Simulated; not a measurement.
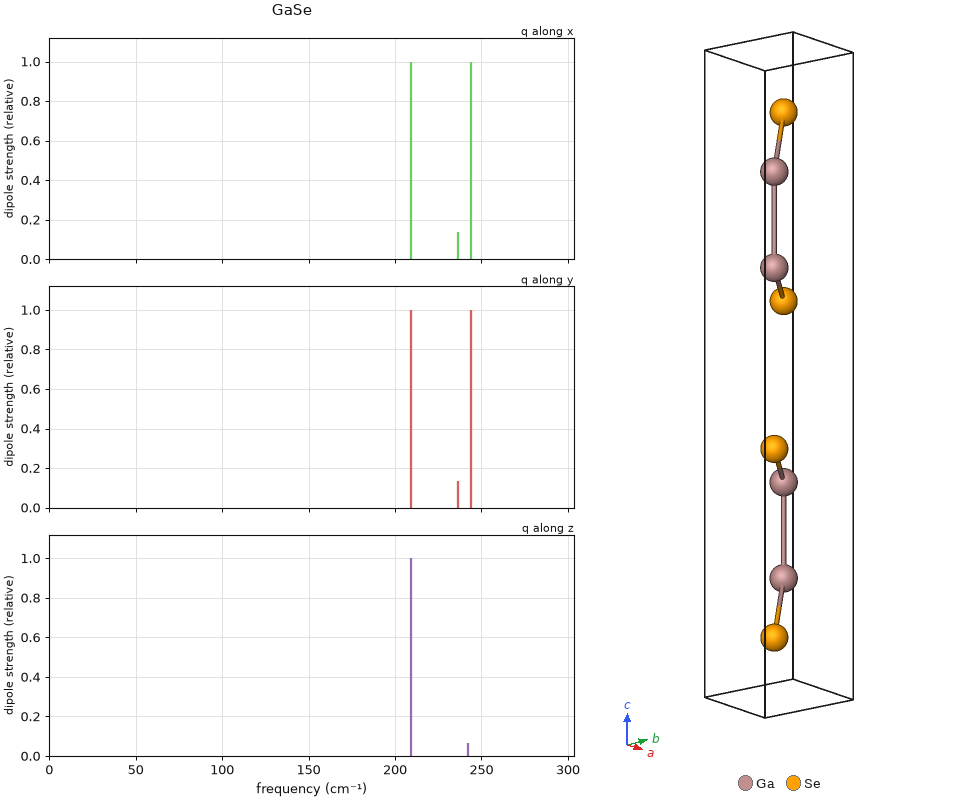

The plot gives the computed polar optical modes, transverse and longitudinal, for each direction of approach to the zone centre for GaSe, space group P6_3/mmc (No. 194). Each panel is scaled to its strongest line. The conventional cell is drawn beside the plot.

Starting cell:
```xyz
8
Lattice="3.7460 0.0000 0.0000 -1.8730 3.2441 0.0000 0.0000 0.0000 16.3831" Properties=species:S:1:pos:R:3 pbc="T T T"
Ga    0.0000    2.1628    2.8797
Ga    1.8730    1.0814   11.0713
Ga    0.0000    2.1628    5.3119
Ga    1.8730    1.0814   13.5034
Se    0.0000    2.1628    9.8988
Se    1.8730    1.0814    1.7072
Se    0.0000    2.1628   14.6759
Se    1.8730    1.0814    6.4843
```

How it was computed, with an electronic-structure code: optical phonons of an insulator on the approach to the zone centre along x, y and z with the field of polar modes, imaginary frequencies are negative; plane waves with PAW datasets. Level: PBEsol, no spin polarisation.

- wave cutoff: 420 eV
- k mesh: 12×12×2
- occupations: fixed
- pressure: 0 GPa

Where do the polar lines stronger than 2 % of the strongest lie for each direction?

Answer. Along x the polar lines lie at 209.4, 236.2, 244.2 cm⁻¹; along y the polar lines lie at 209.4, 236.2, 244.2 cm⁻¹; along z the polar lines lie at 209.4, 242.3 cm⁻¹.

Caveats: response not fully shown to be converged on the k mesh.

Timing: the PBEsol phonon run behind this took 15 min of wall time on 2 threads of Arm Neoverse V2, with a peak memory of 4.5 GiB. Launch command: `dft run input.yaml --threads 2 --pin off --max-ram 7168MiB --backend cpu --events-out ev --progress --plain --runs-dir out`. The host was shared, and the program was a development build.
